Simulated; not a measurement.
Cu (2 atoms in the cell), run with an electronic-structure code.

```
crystal:
  lattice:
    - [3.8482933066, 0.0, -0.0003412654]
    - [0.0, 3.8482933217, 0.0]
    - [-1.9242966961, 0.0, 1.6497834418]
  atoms:
    - { symbol: Cu, position: [0.0, 0.0, 0.0] }
    - { symbol: Cu, position: [0.5, 0.5, 0.0] }
basis:
  ecutwfc: 420
  ecutrho_ratio: 2
kpoints:
  mp_grid: { grid: [9, 9, 20] }
hamiltonian:
  xc: pbe
scf:
  occupations: { method: gaussian, width: 0.1 }
  max_iter: 100
output:
  forces: true
  eigenvalues: true
  stress: true
```

Launched with:
```bash
dft run input.yaml --threads 4 --pin off --max-ram 8192MiB --backend cpu --events-out ev --progress --plain --runs-dir out
```

> How does the iteration go?

The run converged; it took 6 iterations. The residual falls at every step. The program put off closing at iteration 5, as it still lacked some of its checks. The input holds an odd setting (a density cutoff under four times that of the waves). The SCF closed; whether the result suffers isn't judged here.

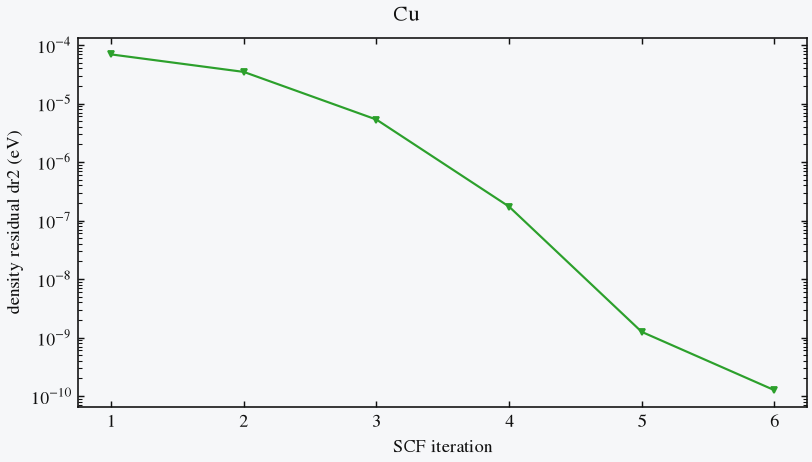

SCF iterations of a calculation: density residual dr2. The starting density is a sum of atomic densities corrected by a trained network, so the first residual is already small.

Cost: the run behind this (2 atoms in its input) took 3.4 s on 4 threads of Intel Xeon Platinum 8488C (Sapphire Rapids), with a peak memory of 0.6 GiB. The host was shared, so the time is rough. The program was a development build.
